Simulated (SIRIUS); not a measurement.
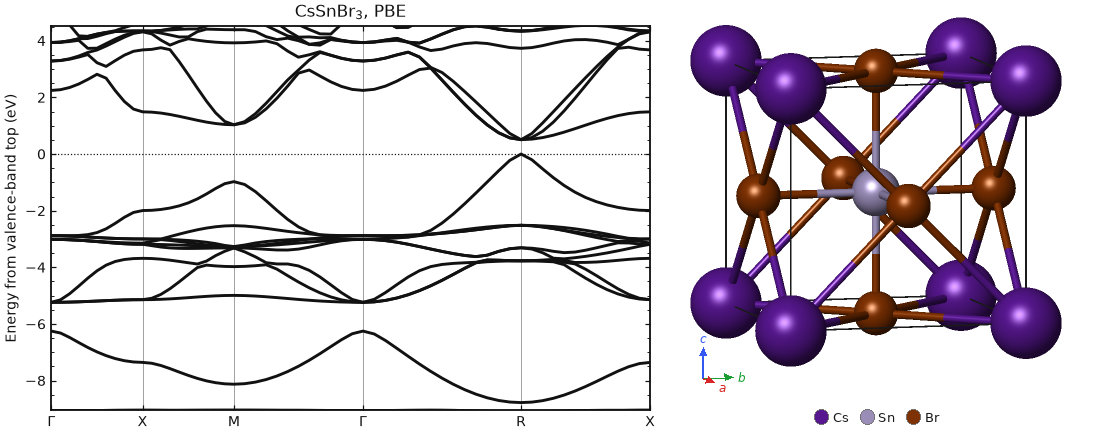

Band structure, beside the structure. Energies are counted from the top of the valence band.

System: cubic perovskite-type CsSnBr3, space group Pm-3m, 5 atoms in the cell.

```cif
data_structure
_symmetry_space_group_name_H-M 'Pm-3m'
_symmetry_Int_Tables_number 221
_cell_length_a 5.8390
_cell_length_b 5.8390
_cell_length_c 5.8390
_cell_angle_alpha 90.000
_cell_angle_beta 90.000
_cell_angle_gamma 90.000
_cell_volume 199.07
loop_
_atom_site_label
_atom_site_type_symbol
_atom_site_symmetry_multiplicity
_atom_site_Wyckoff_symbol
_atom_site_fract_x
_atom_site_fract_y
_atom_site_fract_z
_atom_site_occupancy
Cs1 Cs 1 a 0.00000 0.00000 0.00000 1
Sn1 Sn 1 b 0.50000 0.50000 0.50000 1
Br1 Br 3 c 0.00000 0.50000 0.50000 1
```

Method: PBE, all-electron FP-LAPW (Koelling-Harmon valence), no spin polarisation, no spin-orbit coupling, 5×5×5 k mesh, Fermi-Dirac smearing of 0.05 eV (SIRIUS 7.12.0).

Metal, semiconductor or insulator, and what is the gap?

The material is gapped. The gap along this path is 0.51 eV and direct: both edges lie at R.

What are the direct gaps at R, M and Γ?

The direct gaps are 0.51 eV at R, 2.01 eV at M and 5.13 eV at Γ.

How many bands meet at the valence-band top?

The top valence level at R is a single band, not degenerate (spin aside).

Spin-orbit coupling is left out, which matters for Sn and Br. LDA, GGA and most meta-GGA functionals understate gaps. The cell is a database's computed one.

Time and hardware: the PBE band structure behind this (5 atoms in its input) needed 7.2 min of wall time on one thread of Arm Neoverse V2. The host was shared, so the time is rough.
